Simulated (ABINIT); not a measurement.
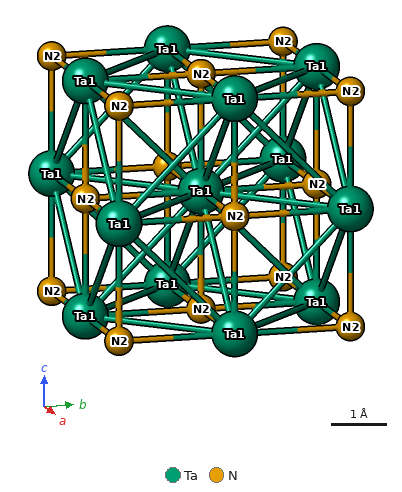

*The structure (ball-and-stick view of the cell 4 times as large as that of the calculation, set on its symmetry axes, seen slightly off an axis; atoms are numbered from 1 in the order of the input). An atom can appear more than once, as a periodic image.*

## Single-point calculation of TaN

System: TaN (Fm-3m, 2 atoms in the cell).
Method: Kohn-Sham DFT of a periodic cell, LDA, JTH PAW PBE v2.0, no spin polarisation (ABINIT 10.8.3).

The structure derives from a Materials Project entry.

## Output
```
.Version 10.8.3 of ABINIT
 Symmetries : space group Fm -3 m (#225); Bravais cF (face-center cubic)
================================================================================
 Values of the parameters that define the memory need of the present run
     intxc =       0    ionmov =       0      iscf =      17    lmnmax =      18
     lnmax =       6     mgfft =      30  mpssoang =       3    mqgrid =    3001
     natom =       2  nloc_mem =       2    nspden =       1   nspinor =       1
    nsppol =       1      nsym =      48    n1xccc =       1    ntypat =       2
    occopt =       3   xclevel =       1
       mpw =        1224          nfft =       27000          nkpt =          47
 PAW method is used; the additional fine FFT grid is defined by:
   mgfftf=        40    nfftf =     64000
================================================================================
================================================================================

--------------------------------------------------------------------------------
------------- Echo of variables that govern the present computation ------------
--------------------------------------------------------------------------------
 -outvars: echo values of preprocessed input variables --------
            acell      5.9097083415E+00  5.9097083415E+00  5.9097083415E+00 Bohr
              amu      1.80947900E+02  1.40067400E+01
             ecut      3.10000000E+01 Hartree
           enunit           1
              ixc           7
         kptrlatt       10    0    0      0   10    0      0    0   10
          kptrlen      5.90970834E+01
            natom           2
            nband          13
            ngfft          30      30      30
          ngfftdg          40      40      40
             nkpt          47
            nstep         100
             nsym          48
           ntypat           2
           occopt           3
        pawecutdg      5.30000000E+01 Hartree
           prtden           0
        prtebands           0
           prteig           0
            prtwf           0
            rprim      0.0000000000E+00  7.0710678120E-01  7.0710678120E-01
                       7.0710678120E-01  0.0000000000E+00  7.0710678120E-01
                       7.0710678120E-01  7.0710678120E-01  0.0000000000E+00
          spgroup         225
           tolvrs      1.00000000E-09
           tsmear      1.83747000E-03 Hartree
            typat      1  2
           useylm           1
           xangst      2.2113229986E+00  2.2113229986E+00  2.2113229986E+00
                       0.0000000000E+00  0.0000000000E+00  0.0000000000E+00
            xcart      4.1787948432E+00  4.1787948432E+00  4.1787948432E+00
                       0.0000000000E+00  0.0000000000E+00  0.0000000000E+00
             xred      5.0000000000E-01  5.0000000000E-01  5.0000000000E-01
                       0.0000000000E+00  0.0000000000E+00  0.0000000000E+00
            znucl       73.00000    7.00000

================================================================================

 chkinp: Checking input parameters for consistency.

================================================================================
== DATASET  1 ==================================================================

--- !DatasetInfo
iteration_state: {dtset: 1, }
dimensions: {natom: 2, nkpt: 47, mband: 13, nsppol: 1, nspinor: 1, nspden: 1, mpw: 1224, }
cutoff_energies: {ecut:  31.0, pawecutdg:  53.0, }
electrons: {nelect:   1.80000000E+01, charge:   0.00000000E+00, occopt:   3.00000000E+00, tsmear:   1.83747000E-03, }
meta: {optdriver: 0, ionmov: 0, optcell: 0, iscf: 17, paral_kgb: 0, }
...

 Exchange-correlation functional for the present dataset will be:
  LDA: Perdew-Wang 92 LSD fit to Ceperley-Alder data - ixc=7
  J.P.Perdew and Y.Wang, PRB 45, 13244 (1992)

 Real(R)+Recip(G) space primitive vectors, cartesian coordinates (Bohr,Bohr^-1):
 R(1)=  0.0000000  4.1787948  4.1787948  G(1)= -0.1196517  0.1196517  0.1196517
 R(2)=  4.1787948  0.0000000  4.1787948  G(2)=  0.1196517 -0.1196517  0.1196517
 R(3)=  4.1787948  4.1787948  0.0000000  G(3)=  0.1196517  0.1196517 -0.1196517
 Unit cell volume ucvol=  1.4594296E+02 bohr^3
 Angles (23,13,12)=  6.00000000E+01  6.00000000E+01  6.00000000E+01 degrees

 Coarse grid specifications (used for wave-functions):

 getcut: wavevector=  0.0000  0.0000  0.0000  ngfft=  30  30  30
         ecut(hartree)=     31.000   => boxcut(ratio)=   2.02764

 Fine grid specifications (used for densities):

 getcut: wavevector=  0.0000  0.0000  0.0000  ngfft=  40  40  40
         ecut(hartree)=     53.000   => boxcut(ratio)=   2.06534

--- Pseudopotential description ------------------------------------------------
- pspini: atom type   1  psp file is ./Ta.GGA_PBE-JTH.xml
 Pseudopotential format is: paw10
 basis_size (lnmax)=  6 (lmn_size= 18), orbitals=   0   0   1   1   2   2
 Spheres core radius: rc_sph= 2.41973345
 Shapefunction is SIN type: shapef(r)=[sin(pi*r/rshp)/(pi*r/rshp)]**2
 Radius for shape functions =  2.11065461
 Compensation charge density is not taken into account in XC energy/potential

- pspini: atom type   2  psp file is ./N.GGA_PBE-JTH.xml
 Pseudopotential format is: paw10
 basis_size (lnmax)=  4 (lmn_size=  8), orbitals=   0   0   1   1
 Spheres core radius: rc_sph= 1.20497474
 Shapefunction is SIN type: shapef(r)=[sin(pi*r/rshp)/(pi*r/rshp)]**2
 Radius for shape functions =  1.00243812
 Compensation charge density is not taken into account in XC energy/potential

   1.44004365E+03                                ecore*ucvol(ha*bohr**3)
--------------------------------------------------------------------------------

================================================================================

--- !BeginCycle
iteration_state: {dtset: 1, }
solver: {iscf: 17, nstep: 100, nline: 4, wfoptalg: 10, }
tolerances: {tolvrs: 1.00E-09, }
...

     iter   Etot(hartree)      deltaE(h)  residm     nres2
 ETOT  1  -64.703793081617    -6.470E+01 1.973E+01 3.692E+01
 ETOT  2  -69.726128262210    -5.022E+00 2.305E-01 2.014E+02
 ETOT  3  -69.466222823467     2.599E-01 7.801E-02 7.139E+01
 ETOT  4  -69.355665737363     1.106E-01 6.466E-02 6.115E+00
 ETOT  5  -69.410669246651    -5.500E-02 1.266E-02 3.717E+01
 ETOT  6  -69.367002589526     4.367E-02 1.336E-02 1.895E+01
 ETOT  7  -69.343806539523     2.320E-02 2.918E-01 1.178E+00
 ETOT  8  -69.344914692359    -1.108E-03 7.747E-03 7.832E-01
 ETOT  9  -69.343988941126     9.258E-04 1.864E-03 1.031E-01
 ETOT 10  -69.343711199270     2.777E-04 1.587E-03 1.791E-02
 ETOT 11  -69.343719012226    -7.813E-06 6.865E-04 5.911E-03
 ETOT 12  -69.343717276833     1.735E-06 8.059E-04 2.498E-03
 ETOT 13  -69.343713970146     3.307E-06 2.695E-04 6.175E-04
 ETOT 14  -69.343714232775    -2.626E-07 3.116E-04 9.529E-04
 ETOT 15  -69.343713397521     8.353E-07 1.022E-04 2.055E-04
 ETOT 16  -69.343713237433     1.601E-07 1.159E-04 3.288E-05
 ETOT 17  -69.343713208964     2.847E-08 4.294E-05 5.614E-06
 ETOT 18  -69.343713210228    -1.264E-09 4.228E-05 6.663E-06
 ETOT 19  -69.343713204147     6.081E-09 3.367E-05 1.328E-06
 ETOT 20  -69.343713205673    -1.526E-09 3.268E-05 2.975E-06
 ETOT 21  -69.343713208160    -2.487E-09 2.637E-05 5.812E-06
 ETOT 22  -69.343713208604    -4.438E-10 2.499E-05 6.378E-06
 ETOT 23  -69.343713209327    -7.232E-10 2.055E-05 7.102E-06
 ETOT 24  -69.343713202815     6.512E-09 1.893E-05 1.518E-08
 ETOT 25  -69.343713202995    -1.800E-10 1.599E-05 8.200E-08
 ETOT 26  -69.343713202944     5.153E-11 1.431E-05 2.840E-08
 ETOT 27  -69.343713202937     7.148E-12 1.235E-05 2.417E-08
 ETOT 28  -69.343713202926     1.062E-11 1.080E-05 8.077E-09
 ETOT 29  -69.343713202928    -1.577E-12 9.526E-06 9.534E-09
 ETOT 30  -69.343713202925     2.117E-12 8.144E-06 6.205E-09
 ETOT 31  -69.343713202922     3.880E-12 7.327E-06 8.445E-10

 At SCF step   31       nres2   =  8.44E-10 < tolvrs=  1.00E-09 =>converged.

 Cartesian components of stress tensor (hartree/bohr^3)
  sigma(1 1)=  5.69497775E-04  sigma(3 2)=  0.00000000E+00
  sigma(2 2)=  5.69497775E-04  sigma(3 1)=  0.00000000E+00
  sigma(3 3)=  5.69497775E-04  sigma(2 1)=  0.00000000E+00

--- !ResultsGS
iteration_state: {dtset: 1, }
comment   : Summary of ground state results
lattice_vectors:
- [  0.0000000,   4.1787948,   4.1787948, ]
- [  4.1787948,   0.0000000,   4.1787948, ]
- [  4.1787948,   4.1787948,   0.0000000, ]
lattice_lengths: [   5.90971,    5.90971,    5.90971, ]
lattice_angles: [ 60.000,  60.000,  60.000, ] # degrees, (23, 13, 12)
lattice_volume:   1.4594296E+02
convergence: {deltae:  3.880E-12, res2:  8.445E-10, residm:  7.327E-06, diffor: null, }
etotal    :  -6.93437132E+01
entropy   :   0.00000000E+00
fermie    :   2.11561168E-01
cartesian_stress_tensor: # hartree/bohr^3
- [  5.69497775E-04,   0.00000000E+00,   0.00000000E+00, ]
- [  0.00000000E+00,   5.69497775E-04,   0.00000000E+00, ]
- [  0.00000000E+00,   0.00000000E+00,   5.69497775E-04, ]
pressure_GPa:  -1.6755E+01
xred      :
- [  5.0000E-01,   5.0000E-01,   5.0000E-01, Ta]
- [  0.0000E+00,   0.0000E+00,   0.0000E+00,  N]
cartesian_forces: # hartree/bohr
- [ -0.00000000E+00,  -0.00000000E+00,  -0.00000000E+00, ]
- [ -0.00000000E+00,  -0.00000000E+00,  -0.00000000E+00, ]
force_length_stats: {min:   0.00000000E+00, max:   0.00000000E+00, mean:   0.00000000E+00, }
...

 Integrated electronic density in atomic spheres:
 ------------------------------------------------
 Atom  Sphere_radius  Integrated_density
    1        2.41973         10.73525588
    2        1.20497          2.53185530

================================================================================

 ----iterations are completed or convergence reached----

 Mean square residual over all n,k,spin=   14.108E-09; max=  73.274E-07
 reduced coordinates (array xred) for    2 atoms
       0.500000000000      0.500000000000      0.500000000000
       0.000000000000      0.000000000000      0.000000000000
 rms dE/dt=  0.0000E+00; max dE/dt=  0.0000E+00; dE/dt below (all hartree)
    1       0.000000000000      0.000000000000      0.000000000000
    2       0.000000000000      0.000000000000      0.000000000000

 cartesian coordinates (angstrom) at end:
    1      2.21132299855433     2.21132299855433     2.21132299855433
    2      0.00000000000000     0.00000000000000     0.00000000000000

 cartesian forces (hartree/bohr) at end:
    1     -0.00000000000000    -0.00000000000000    -0.00000000000000
    2     -0.00000000000000    -0.00000000000000    -0.00000000000000
 frms,max,avg= 0.0000000E+00 0.0000000E+00   0.000E+00  0.000E+00  0.000E+00 h/b

 cartesian forces (eV/Angstrom) at end:
    1     -0.00000000000000    -0.00000000000000    -0.00000000000000
    2     -0.00000000000000    -0.00000000000000    -0.00000000000000
 frms,max,avg= 0.0000000E+00 0.0000000E+00   0.000E+00  0.000E+00  0.000E+00 e/A
 length scales=  5.909708341500  5.909708341500  5.909708341500 bohr
              =  3.127282975284  3.127282975284  3.127282975284 angstroms
 Fermi (or HOMO) energy (eV) =   5.75687   Average Vxc (eV)= -13.52884
 Eigenvalues (   eV  ) for nkpt=  47  k points:
 kpt#   1, nband= 13, wtk=  0.00100, kpt=  0.0000  0.0000  0.0000 (reduced coord)
 -63.82910  -30.02549  -30.02549  -30.02549  -12.73791    2.02215    2.02215    2.02215
   3.64480    3.64480    3.64480    5.71709    5.71709
 prteigrs : prtvol=0 or 1, do not print more k-points.

--- !EnergyTerms
iteration_state     : {dtset: 1, }
comment             : Components of total free energy in Hartree
kinetic             :  1.20630012692435E+01
hartree             :  8.11114303465115E+00
xc                  : -1.08225707854948E+01
Ewald energy        : -6.16881514947373E+01
psp_core            :  9.86716772711602E+00
local_psp           : -1.14224521480381E+01
PAW spherical_terms : -1.54516211459929E+01
internal            : -6.93434835432525E+01
'-kT*entropy'       : -2.38860160406309E-04
total_energy        : -6.93437224034129E+01
total_energy_eV     : -1.88693881405335E+03
...

--- !EnergyTermsDC
iteration_state     : {dtset: 1, }
comment             : '"Double-counting" decomposition of free energy'
band_energy         : -1.21430697411821E+01
Ewald energy        : -6.16881514947373E+01
psp_core            :  9.86716772711602E+00
xc_dc               : -1.16098609552087E+01
PAW spherical_terms :  6.23044012125099E+00
internal            : -6.93434743427611E+01
'-kT*entropy'       : -2.38860160406309E-04
total_energy_dc     : -6.93437132029215E+01
total_energy_dc_eV  : -1.88693856369523E+03
...

--- !EnergyTermsWithPAWCore
iteration_state     : {dtset: 1, }
comment             : 'Components of total free energy, including PAW core contributions'
Total energy        : -1.56502921886159E+04
Total energy DC     : -1.56502921794154E+04
Total energy (eV)   : -4.25866145606886E+05
Total energy DC (eV): -4.25866145356528E+05
...

 Cartesian components of stress tensor (hartree/bohr^3)
  sigma(1 1)=  5.69497775E-04  sigma(3 2)=  0.00000000E+00
  sigma(2 2)=  5.69497775E-04  sigma(3 1)=  0.00000000E+00
  sigma(3 3)=  5.69497775E-04  sigma(2 1)=  0.00000000E+00

-Cartesian components of stress tensor (GPa)         [Pressure= -1.6755E+01 GPa]
- sigma(1 1)=  1.67552030E+01  sigma(3 2)=  0.00000000E+00
- sigma(2 2)=  1.67552030E+01  sigma(3 1)=  0.00000000E+00
- sigma(3 3)=  1.67552030E+01  sigma(2 1)=  0.00000000E+00

== END DATASET(S) ==============================================================
================================================================================

 -outvars: echo values of variables after computation  --------
            acell      5.9097083415E+00  5.9097083415E+00  5.9097083415E+00 Bohr
           etotal     -6.9343713203E+01
            fcart     -0.0000000000E+00 -0.0000000000E+00 -0.0000000000E+00
                      -0.0000000000E+00 -0.0000000000E+00 -0.0000000000E+00
            rprim      0.0000000000E+00  7.0710678120E-01  7.0710678120E-01
                       7.0710678120E-01  0.0000000000E+00  7.0710678120E-01
                       7.0710678120E-01  7.0710678120E-01  0.0000000000E+00
           strten      5.6949777496E-04  5.6949777496E-04  5.6949777496E-04
                       0.0000000000E+00  0.0000000000E+00  0.0000000000E+00
           xangst      2.2113229986E+00  2.2113229986E+00  2.2113229986E+00
                       0.0000000000E+00  0.0000000000E+00  0.0000000000E+00
             xred      5.0000000000E-01  5.0000000000E-01  5.0000000000E-01
                       0.0000000000E+00  0.0000000000E+00  0.0000000000E+00
 Calculation completed.
```

This output came from the following input.

## Input file
```
# Pseudopotentials
pp_dirpath "./"
pseudos "Ta.GGA_PBE-JTH.xml, N.GGA_PBE-JTH.xml"

# Structure
acell 5.9097083415 5.9097083415 5.9097083415
rprim
     0.0000000000     0.7071067812     0.7071067812
     0.7071067812     0.0000000000     0.7071067812
     0.7071067812     0.7071067812     0.0000000000
ntypat 2
znucl 73 7
natom 2
typat 1 2
xred
     0.5000000000     0.5000000000     0.5000000000
     0.0000000000     0.0000000000     0.0000000000

# Plane-wave basis
ecut 31.0
pawecutdg 53.0

# k points
kptopt 1
ngkpt 10 10 10
nshiftk 1
shiftk 0.0 0.0 0.0

# Exchange and correlation
ixc 7

# Bands and occupations
nband 13
occopt 3
tsmear 0.00183747

# SCF cycle
nstep 100
tolvrs 1.0e-9

# Output
iomode 3
prtwf 0
prtden 0
prteig 0
prtebands 0
enunit 1
```

Launched with:
```bash
abinit run.abi > log 2>&1
```

## Results in brief

```json
{"quantity": "outcome", "value": "converged"}
{"quantity": "space group (tolerance 0.01 Å)", "value": "Fm-3m (225)"}
{"quantity": "electrons treated", "value": "18"}
{"quantity": "free energy", "value": "−1886.9386 eV"}
{"quantity": "Fermi energy", "value": "5.757 eV"}
{"quantity": "gap on the k-point mesh", "value": "none (metallic)"}
{"quantity": "pressure", "value": "−16.76 GPa"}
{"quantity": "largest force (length of the vector)", "value": "under 0.001 eV/Å"}
{"quantity": "hardware", "value": "1 thread of Arm Neoverse V2, 24 GiB of memory available, shared host"}
{"quantity": "wall time", "value": "45 s"}
{"quantity": "peak memory", "value": "0.11 GiB"}
```

Spin–orbit coupling is left out, which matters for Ta. The cell is under a tension of 16.8 GPa at this level, so it is not at its equilibrium volume.
